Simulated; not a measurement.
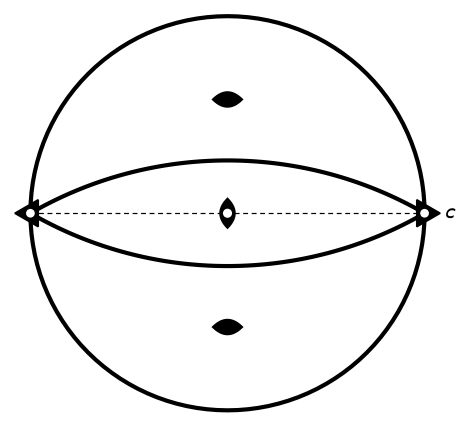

Stereographic projection: heavy lines are mirror planes (a heavy rim: a mirror in the plane of the page); lens, triangle, square and hexagon are 2-, 3-, 4- and 6-fold axes, a lens in an open square is −4, a triangle in an open hexagon −6; thin dashed diameters join the ends of axes that lie in the page; a small open circle marks inversion. The a axis points at the viewer. Computed from the symmetry operations of a computed or model structure of composition PtS2.

> Identify the point group and its elements.

-3m (D3d), order 12, trigonal system: one threefold axis, three twofold axes, three mirror planes, an inversion centre.

> Which physical properties does it allow?

It is centrosymmetric, so neither piezoelectric nor pyroelectric; it is not chiral.

Run time: the run behind this (3 atoms in its input) took 94 s of wall time on one thread of Arm Neoverse V1, with a peak memory of 0.7 GiB. The host was shared, so the time is rough. The program was a development build.
